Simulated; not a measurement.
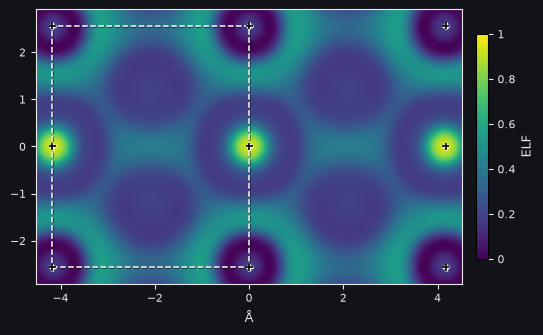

The ELF on a plane through atoms (crosses mark nuclei in the plane).

Computed with an electronic-structure code, DFT PBEsol, scalar-relativistic, plane waves, PAW.

Candidates:
A. InAs, a = 6.09 Å, b = 6.09 Å, c = 6.09 Å, α = 90.00°, β = 90.00°, γ = 90.00°. Space group F-43m.
B. AlCu$_{3}$, a = 4.18 Å, b = 5.12 Å, c = 4.47 Å, α = 90.00°, β = 90.00°, γ = 90.00°. Space group Pmmn; a cell that goes back to a database of computed crystals (as listed there, or changed since), not necessarily the ambient phase; computed without spin polarisation.

Q: Which candidate gave the map?

A: Candidate B: AlCu$_{3}$ on the (001) plane of the conventional cell, which holds Al and Cu. Al–Cu (2.56 Å): the ELF is about 0.40 at the midpoint.

Of two timed runs behind this, the shorter took 17 s of wall time and the longer 25 s, on 1 to 2 threads of Arm Neoverse V2 or Intel Xeon 6975P-C (Granite Rapids). Shared hosts; development build.
